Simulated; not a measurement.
## Hf$_{4}$S$_{8}$F (charge −1): single-point calculation

The run: single-point calculation of Hf$_{4}$S$_{8}$F (defect cell, 13 atoms in the cell, total charge −1). Method and program: DFT PBE+D3(BJ), scalar-relativistic, plane waves, PAW, PAW set soft_1, no spin polarisation.

The structure derives from a Materials Project entry. Figures and captions count atoms from 1; the log counts them from 0 in places.

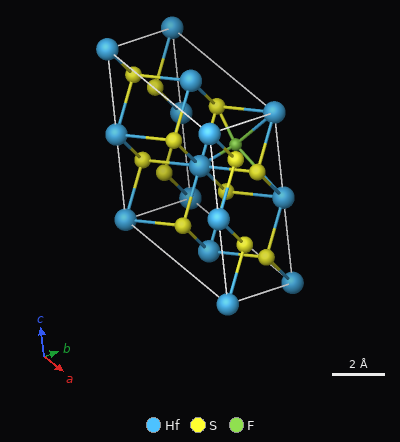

Figure 1. The structure as given in the input (ball-and-stick view of the cell of the calculation, seen slightly off an axis).

## Input file
```yaml
crystal:
  lattice:
    - [-3.606456509, 0.0, -5.7711732071]
    - [-3.606456509, 0.0, 5.7711732071]
    - [3.606456509, 6.2465659089, 0.0]
  atoms:
    - { symbol: Hf, position: [1.0, 0.0, 0.0] }
    - { symbol: Hf, position: [0.5, 0.5, 0.0] }
    - { symbol: Hf, position: [1.0, 0.0, 0.5] }
    - { symbol: Hf, position: [0.5, 0.5, 0.5] }
    - { symbol: S, position: [0.9594927159, 0.7071739508, 0.1666666667] }
    - { symbol: S, position: [0.4594927159, 0.2071739508, 0.1666666667] }
    - { symbol: S, position: [0.9594927159, 0.7071739508, 0.6666666667] }
    - { symbol: S, position: [0.4594927159, 0.2071739508, 0.6666666667] }
    - { symbol: S, position: [0.5405072841, 0.7928260492, 0.3333333333] }
    - { symbol: S, position: [0.0405072841, 0.2928260492, 0.3333333333] }
    - { symbol: S, position: [0.5405072841, 0.7928260492, 0.8333333333] }
    - { symbol: S, position: [0.0405072841, 0.2928260492, 0.8333333333] }
    - { symbol: F, position: [0.6666666667, -0.1666666667, -0.3333333333] }
total_charge: -1
basis:
  ecutwfc: 420
kpoints:
  mp_grid: { grid: [4, 4, 4] }
hamiltonian:
  xc: pbe
  pseudopotentials: { kind: paw, paw: { folder: soft_1 } }
  dispersion: d3bj
scf:
  occupations: { method: gaussian, width: 0.05 }
output:
  forces: true
  stress: true
  eigenvalues: true
  write_density: true
  write_potential: true
  elf: true
  volumetric_format: npy
```

Hardware: 4 threads of Arm Neoverse V1, 24 GiB of memory available, shared host.

Run as:
```bash
dft run input.yaml --threads 4 --pin off --max-ram 8192MiB --backend cpu --events-out ev --progress --plain --runs-dir out
```

## What the program printed
```
Engine: dft, aarch64-unknown-linux-gnu
Pseudopotentials: kind: paw
Pseudopotential: Hf, paw, valence charge 26, recommended cutoff 420 eV (normal), [file]
Pseudopotential: S, paw, valence charge 6, recommended cutoff 420 eV (normal), [file]
Pseudopotential: F, paw, valence charge 7, recommended cutoff 420 eV (normal), [file]
Functional definition: PBE
  parameter kappa = 0.804
  parameter beta = 0.06672455060314922
  exchange = pbe_x(kappa = kappa, mu = beta*pi^2/3)
  correlation = pbe_c(beta = beta)
Crystal: 13 atoms, lattice volume = 260.026 Å³
Basis set: ecut = 420 eV, 5055 PW (Γ), exchange–correlation on 96×96×100 points (8 copies of the dense FFT grid, shifted against one another)
Bands: 96, of which v1, the nominal top of the filled ones, is band 80 counted from 1 (79 counted from 0)
Symmetry: 1 space group operations
Space group: P1 (ITA 1), of the structure as read, at distance tolerance 6.4e-5 Å
k-points: 36 of 64 (time reversal used)
Non-local potential: Hf, projectors of the file, l = 0: 3, l = 1: 2, l = 2: 2, l = 3: 3
Non-local potential: S, projectors of the file, l = 0: 2, l = 1: 2, l = 2: 1
Non-local potential: F, projectors of the file, l = 0: 2, l = 1: 2, l = 2: 1
PAW form: soft (Blöchl's): semilocal exchange-correlation on the pseudo side does not see the compensation charge
PAW one-centre angular grid: Hf, 590 points (default); XC on 64 Gauss nodes
PAW one-centre angular grid: S, 110 points (default); XC on 64 Gauss nodes
PAW one-centre angular grid: F, 110 points (default); XC on 64 Gauss nodes
Initial density: superposition of atomic densities (chi_scale 0.1, normalization cell, long waves kept (reshape's long-wave potential 0.11 eV rms))
Initial wavefunctions: pseudopotential atomic-orbital guess
Functional: x = pbe(κ = 0.804, μ = 0.2195149727645171), c = pbe(β = 0.06672455060314922)
SCF iter   1: F=—  HF=-70956.800056 eV  |F-HF|=—  |Δ(HF+E_count)|=         —  Δρ=2.63e-1  dr2=3.18e2  ethr=3.10e-3  ⟨swp⟩=8.0  Hψ=14687  notcnv=0  defer=7
preconditioner: auto → LDOS  [metal: Δε(μ)=0.005 eV  Ē_g=12.187 eV  σ=0.050 eV  W_gap=0.05  n_scr=70 (ndim 8)  ℏωp=26.1 eV  f_vac=0.019  D(μ)=10.45/eV (n_scr^D=74)  β→1.0]
SCF iter   2: F=—  HF=-70935.059285 eV  |F-HF|=—  |Δ(HF+E_count)|=    2.17e1  Δρ=1.87e-1  dr2=4.42e1  ethr=3.10e-3  ⟨swp⟩=6.6  Hψ=14591  notcnv=0  defer=313
SCF iter   3: F=—  HF=-70921.434618 eV  |F-HF|=—  |Δ(HF+E_count)|=    1.36e1  Δρ=6.45e-2  dr2=8.18e0  ethr=3.10e-3  ⟨swp⟩=5.0  Hψ=9741  notcnv=0  defer=366
SCF iter   4: F=—  HF=-70920.256927 eV  |F-HF|=—  |Δ(HF+E_count)|=    1.18e0  Δρ=1.96e-2  dr2=1.38e0  ethr=3.10e-3  ⟨swp⟩=4.1  Hψ=7471  notcnv=0  defer=363
SCF iter   5: F=—  HF=-70919.969330 eV  |F-HF|=—  |Δ(HF+E_count)|=   2.88e-1  Δρ=1.05e-2  dr2=3.23e-1  ethr=8.60e-4  ⟨swp⟩=3.6  Hψ=4590  notcnv=0  defer=361
SCF iter   6: F=—  HF=-70919.913771 eV  |F-HF|=—  |Δ(HF+E_count)|=   5.56e-2  Δρ=3.78e-3  dr2=6.60e-2  ethr=2.02e-4  ⟨swp⟩=3.8  Hψ=5935  notcnv=0  defer=364
SCF iter   7: F=—  HF=-70919.904194 eV  |F-HF|=—  |Δ(HF+E_count)|=   9.58e-3  Δρ=2.32e-3  dr2=1.34e-2  ethr=4.12e-5  ⟨swp⟩=2.5  Hψ=6175  notcnv=0  defer=361
SCF iter   8: F=—  HF=-70919.901141 eV  |F-HF|=—  |Δ(HF+E_count)|=   3.05e-3  Δρ=1.01e-3  dr2=2.88e-3  ethr=8.36e-6  ⟨swp⟩=2.0  Hψ=6121  notcnv=0  defer=361
SCF iter   9: F=—  HF=-70919.900469 eV  |F-HF|=—  |Δ(HF+E_count)|=   6.73e-4  Δρ=4.06e-4  dr2=6.14e-4  ethr=1.80e-6  ⟨swp⟩=2.3  Hψ=5949  notcnv=0  defer=359
SCF iter  10: F=—  HF=-70919.900321 eV  |F-HF|=—  |Δ(HF+E_count)|=   1.48e-4  Δρ=9.46e-5  dr2=2.37e-5  ethr=3.84e-7  ⟨swp⟩=2.2  Hψ=5411  notcnv=0  defer=359
SCF iter  11: F=—  HF=-70919.900179 eV  |F-HF|=—  |Δ(HF+E_count)|=   1.42e-4  Δρ=3.37e-5  dr2=4.60e-6  ethr=1.48e-8  ⟨swp⟩=2.1  Hψ=5844  notcnv=0  defer=359
SCF iter  12: F=—  HF=-70919.900179 eV  |F-HF|=—  |Δ(HF+E_count)|=   2.47e-7  Δρ=1.51e-5  dr2=7.84e-7  ethr=2.88e-9  ⟨swp⟩=2.0  Hψ=5770  notcnv=0  defer=359
SCF iter  13: F=—  HF=-70919.900179 eV  |F-HF|=—  |Δ(HF+E_count)|=   4.18e-8  Δρ=5.98e-6  dr2=1.59e-7  ethr=4.90e-10  ⟨swp⟩=2.0  Hψ=5690  notcnv=0  defer=359
SCF iter  14: F=-70919.900179 eV  HF=-70919.900179 eV  |F-HF|=1.74e-8  |Δ(HF+E_count)|=   2.73e-8  Δρ=2.79e-6  dr2=2.81e-8  ethr=6.25e-11  ⟨swp⟩=20.6  Hψ=33435  notcnv=0
SCF 1 converged in 14 iterations: F = -70919.900179 eV  dr2 = 2.81e-8
  greatest PAW one-centre occupation: 0.999 electrons in one spin orbital (limit 2), on the Hf atom at site 3 (counted from 0), in its partial waves of l = 0
```

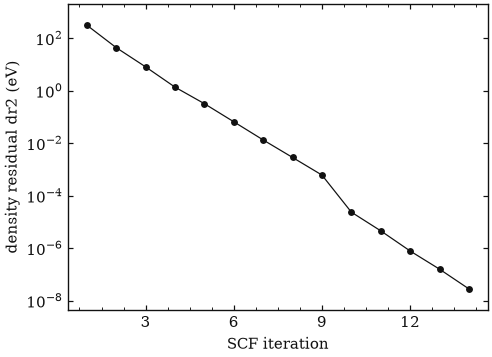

Figure 2. Convergence of the self-consistent field: density residual dr2 against the SCF iteration. The residual falls at every step.

```
SCF converged after 14 iterations
Free energy (F): -70919.900179 eV
Harris-Foulkes:  -70919.900179 eV  (|F-HF|=1.74e-8)
Internal energy: -70919.893098 eV  (E = F + TS)
E sigma→0 (E₀):  -70919.896638 eV
Entropy (-TS):   -0.007081 eV (-0.545 meV/atom)
Fermi energy:    10.556844 eV
--- Per-component energies (eV) ---
  E_band       = -809.014269
  E_kinetic    = 2707.022377
  E_local      = -38341.689796  (includes V_loc(G=0)·N_el)
  E_nonlocal   = 612.951625
  E_hartree    = 18205.735560
  E_xc         = -1869.881206
  E_vxc        = -1800.114508  (∫ρ·V_xc dr)
  E_paw        = -35870.243621  (= ΣΔE_a)
  E_vpaw       = -398.665539  (= ΣTr[D̂ρ^β])
  E_aug_tail   = 0.001014  (compensation charges beyond the density's cutoff)
  E_ewald      = -16359.536802
  E_disp       = -4.252249  (pairwise vdW)
  E_smearing   = -0.007081  (= −TS)
  E_closure    = 0.000000  (closes the sum)
  E_deformation_potential = -16.249523  (in the stress; not in F)
  Σ components = -70919.900179   (vs F -70919.900179, Δ=0.00e0)
--- Forces (eV/Å), atoms counted from 1 ---
  atom   1  Hf    -0.40018195     0.61815210    -0.44171379
  atom   2  Hf    -0.69657690    -0.33362823     0.38523476
  atom   3  Hf    -0.21400614    -0.11400754    -0.15288993
  atom   4  Hf     3.80749409    -3.61875653    -3.20313285
  atom   5  S      0.04952954     0.10373830    -0.10947624
  atom   6  S      0.18764933     0.08173860    -0.13062198
  atom   7  S     -0.34779347    -0.01136728    -1.81010034
  atom   8  S      0.16757237    -0.13404874    -0.15050238
  atom   9  S     -0.89597486    -3.14429801     0.41668284
  atom  10  S     -0.03829644    -0.04439990     0.07574734
  atom  11  S      7.34619964     6.53790892     3.02935443
  atom  12  S     -0.63840937     0.25089071     0.10491660
  atom  13  F     -8.32717050    -0.19181894     1.98641817
  max |Σ_I F_I| component: 1.03e-4 eV/Å
--- Stress (GPa, compression-positive) ---
        7.773825       2.416378       0.253690
        2.416378      10.084025       3.074239
        0.253690       3.074239       5.832002
  P = ⅓ Tr σ = 7.8966 GPa (78.966 kbar)
--- Band table (eV; the first three rows and the last of 36) ---
  k-point 0: bands = ["-52.6527", "-52.6336", "-52.5813", "-52.2344", "-22.5563", "-21.4369", "-21.3759", "-21.3338", "-21.3055", "-21.2570", "-21.2242", "-21.2158", "-21.1967", "-20.9683", "-20.9140", "-20.8090", "-17.5115", "-4.6272", "-3.7804", "-2.8785", "-2.7551", "-2.7358", "-2.6807", "-2.6695", "-2.6329", "-2.5803", "-2.5743", "-2.5649", "-2.5524", "-2.5467", "-2.5268", "-2.5226", "-2.5128", "-2.5083", "-2.5072", "-2.4990", "-2.4931", "-2.4834", "-2.4810", "-2.4772", "-2.4723", "-2.4673", "-2.2845", "-2.2499", "-2.2291", "-2.1846", "-2.1617", "-2.1430", "-2.1212", "-2.0331", "-1.9694", "-1.8562", "-1.7054", "0.3302", "0.7196", "1.2116", "4.2818", "4.3881", "4.6601", "4.8406", "5.6861", "5.9648", "6.3472", "6.5085", "6.5703", "6.6709", "6.7367", "6.8354", "6.9075", "7.0345", "7.3728", "7.5431", "7.9708", "8.2830", "8.3922", "8.6644", "8.8967", "9.1668", "9.3229", "10.2758", "10.4169", "10.7716", "10.8696", "11.7203", "11.8441", "12.1303", "13.2913", "13.4453", "13.5293", "13.6048", "13.6869", "13.9900", "14.5781", "14.6315", "14.7432", "14.8011"]
  k-point 1: bands = ["-52.6526", "-52.6338", "-52.5813", "-52.2344", "-22.5491", "-21.4373", "-21.3638", "-21.3236", "-21.3003", "-21.2661", "-21.2353", "-21.2202", "-21.1976", "-20.9780", "-20.9194", "-20.8094", "-17.5056", "-4.6562", "-3.5981", "-2.8570", "-2.8207", "-2.7206", "-2.6897", "-2.6737", "-2.6396", "-2.5937", "-2.5751", "-2.5638", "-2.5515", "-2.5456", "-2.5300", "-2.5140", "-2.5085", "-2.5034", "-2.4940", "-2.4894", "-2.4816", "-2.4786", "-2.4765", "-2.4712", "-2.4671", "-2.4441", "-2.3254", "-2.2633", "-2.1903", "-2.1842", "-2.1617", "-2.1435", "-2.1198", "-2.0840", "-2.0267", "-1.9245", "-1.7947", "0.3292", "0.7455", "1.1485", "4.5669", "4.6872", "4.8897", "5.1664", "5.5769", "5.8925", "6.1994", "6.3024", "6.5179", "6.6493", "6.7347", "6.8506", "7.0791", "7.0977", "7.3382", "7.6971", "7.7732", "7.9303", "8.0714", "8.2720", "8.4716", "8.6458", "9.2502", "10.4882", "10.6081", "10.9770", "11.2832", "11.4761", "12.1027", "12.4123", "13.0062", "13.1187", "13.3349", "13.4347", "13.5901", "13.9654", "14.3414", "14.6507", "14.8186", "14.9979"]
  k-point 2: bands = ["-52.6524", "-52.6339", "-52.5814", "-52.2345", "-22.5418", "-21.4390", "-21.3475", "-21.3092", "-21.2893", "-21.2801", "-21.2586", "-21.2198", "-21.1982", "-20.9887", "-20.9244", "-20.8099", "-17.4997", "-4.6795", "-3.2325", "-3.1537", "-2.7672", "-2.7108", "-2.6935", "-2.6763", "-2.6525", "-2.5948", "-2.5764", "-2.5626", "-2.5513", "-2.5433", "-2.5253", "-2.5170", "-2.5088", "-2.4945", "-2.4941", "-2.4826", "-2.4806", "-2.4754", "-2.4705", "-2.4639", "-2.4435", "-2.4314", "-2.3264", "-2.2931", "-2.1857", "-2.1702", "-2.1448", "-2.1354", "-2.1226", "-2.0854", "-2.0596", "-1.9968", "-1.9495", "0.3219", "0.7700", "1.0998", "4.9961", "5.1366", "5.2014", "5.3693", "5.5228", "5.7369", "6.1482", "6.3982", "6.5281", "6.5412", "6.6548", "6.7503", "6.7991", "6.9213", "7.2028", "7.5020", "7.6448", "7.8266", "7.8823", "8.0708", "8.2938", "8.6436", "8.8751", "10.2859", "10.8798", "11.0508", "11.7398", "12.0490", "12.1809", "12.2987", "12.6331", "12.8350", "13.0366", "13.1917", "13.5964", "13.9036", "14.7213", "14.7741", "14.8050", "14.9608"]
  k-point 35: bands = ["-52.6524", "-52.6339", "-52.5814", "-52.2345", "-22.5418", "-21.4390", "-21.3476", "-21.3093", "-21.2894", "-21.2802", "-21.2586", "-21.2198", "-21.1981", "-20.9887", "-20.9244", "-20.8099", "-17.4994", "-4.6730", "-3.0540", "-2.9619", "-2.8634", "-2.7938", "-2.7247", "-2.6678", "-2.6360", "-2.5934", "-2.5767", "-2.5628", "-2.5517", "-2.5438", "-2.5276", "-2.5145", "-2.5091", "-2.4943", "-2.4923", "-2.4822", "-2.4799", "-2.4750", "-2.4711", "-2.4657", "-2.4324", "-2.4133", "-2.3484", "-2.2889", "-2.2601", "-2.1856", "-2.1696", "-2.1440", "-2.1295", "-2.1009", "-2.0731", "-2.0630", "-2.0197", "0.3532", "0.7972", "0.9913", "5.1064", "5.2466", "5.4035", "5.5910", "5.7874", "5.8491", "5.9723", "6.2015", "6.3657", "6.4352", "6.6393", "6.7766", "6.8973", "7.0157", "7.0542", "7.2160", "7.4825", "7.8846", "8.0654", "8.1700", "8.2735", "8.4190", "8.5023", "10.4169", "10.8095", "11.0749", "11.7002", "12.2047", "12.5388", "12.6337", "12.8901", "13.0881", "13.1585", "13.2819", "13.4938", "13.7048", "14.3278", "14.4366", "14.7318", "14.7677"]
```

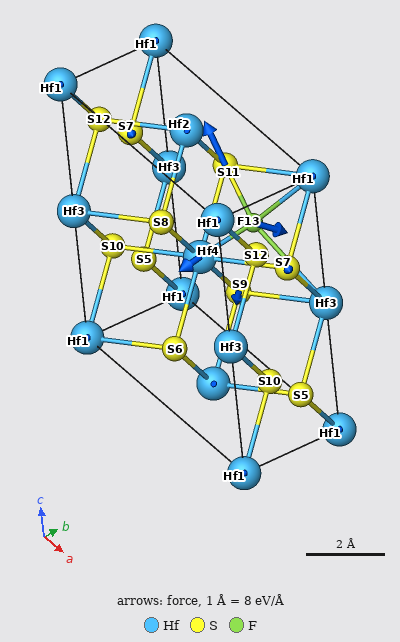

Figure 3. Forces on the atoms as blue arrows (ball-and-stick view of the cell of the calculation, seen slightly off an axis; atoms are numbered from 1 in the order of the input); the smallest are left out. The largest act on S11 (10.29 eV/Å); F13 (8.56 eV/Å); Hf4 (6.15 eV/Å); S9 (3.30 eV/Å). The geometry is not a stationary point of this energy.

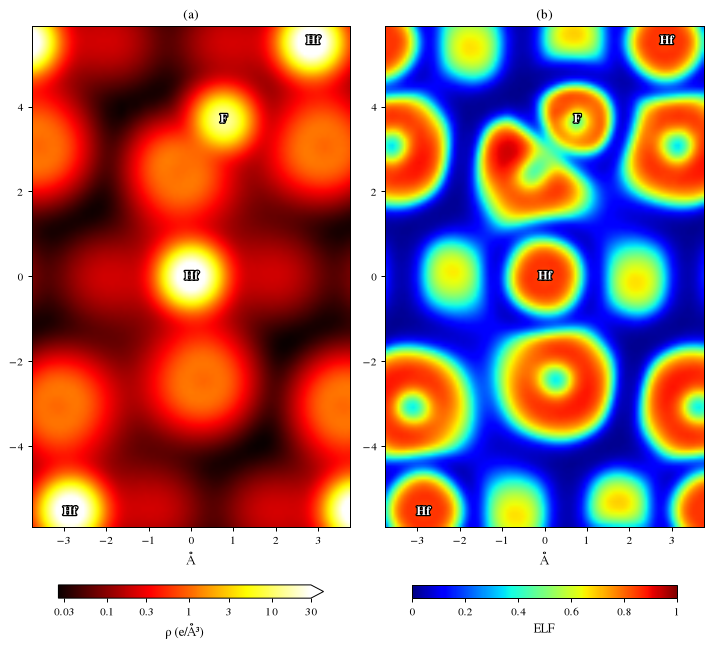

Figure 4. (a) valence electron density; (b) ELF on the (011) plane of the calculation cell. Away from the nuclei the density in this plane falls to 0.03 e/Å³ at its lowest. The strong features right at Hf lie inside the PAW spheres (semicore, d or f shells) and say nothing about bonding. The fields are those of the smooth PAW valence density.

## Summary

| quantity | value |
| --- | --- |
| outcome | converged |
| electrons treated | 160 |
| free energy | −70919.9002 eV |
| Fermi energy | 10.557 eV |
| gap on the k-point mesh | none (metallic) |
| pressure | 7.90 GPa |
| largest force (length of the vector) | 10.290 eV/Å |
| wall time | 52 s (CPU time 3.4 min) |
| peak memory | 1.1 GiB |

## Remarks

Spin–orbit coupling is left out, which matters for Hf.
